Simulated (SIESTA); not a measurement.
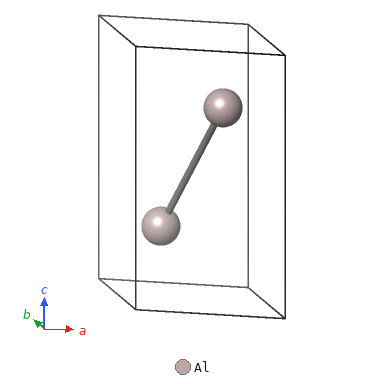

System: Al, space group P6_3/mmc (No. 194). The picture shows the conventional cell.

The given structure:
```
Al
1.0
     2.81246    0.00000    0.00000
    -1.40623    2.43566    0.00000
     0.00000    0.00000    4.86685
Al
2
Direct
  0.33333 0.66667 0.25000
  0.66667 0.33333 0.75000
```

How it was computed, with SIESTA 5.4.2: DFT in numerical atomic orbitals with pseudopotentials, no spin polarisation; energies at scaled volumes of the given cell, shape and fractions fixed, counted from the fit's minimum, third-order Birch-Murnaghan fit. Level: PBEsol.

- k mesh: 11×11×6
- occupations: Fermi–Dirac
- smearing width: 0.05 eV
- potentials: PseudoDojo 0.4 standard, converted to PSML, two zetas on semicore shells
- program settings: basis DZP, mesh cutoff 500 Ry

Predict the energy against volume. The volume takes the values 15.67, 16.00, 16.34, 16.67, 17.00, 17.34, 17.67 Å³/atom.

A third-order Birch–Murnaghan fit gives V0 = 16.38 Å³/atom, B0 = 84.5 GPa and B′ = 5.1. The energy is 8.79 meV/atom at volume 15.67 Å³/atom and 23.09 meV/atom at 17.67 Å³/atom; the lowest computed point is at volume 16.34 Å³/atom (0.02 meV/atom), in a single well.

```tsv
volume (Å³/atom)	energy (meV/atom)
15.67	8.79
16.00	2.35
16.34	0.02
16.67	1.34
17.00	5.87
17.34	13.23
17.67	23.09
```

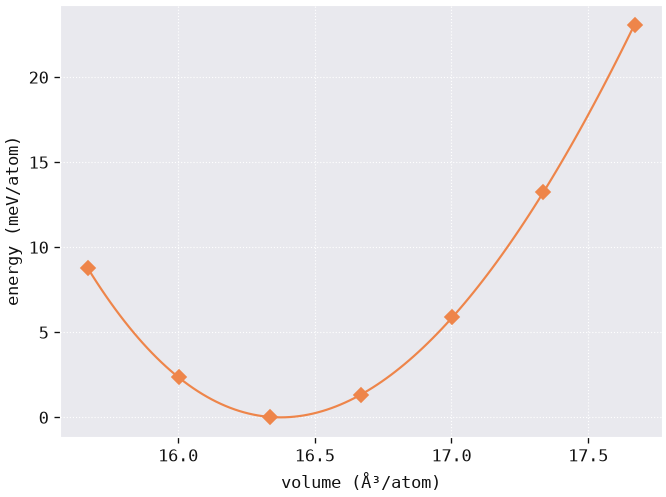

Note: mulliken charges mean little with such far-reaching orbitals; the atomic fractions, and in a volume scan the shape, are frozen while scaling, which makes layered, chain and framework solids too stiff.

Cost: the PBEsol equation of state behind this (2 atoms in its input) took 8 min of wall time on one thread of Arm Neoverse V1. The host was shared with other jobs.
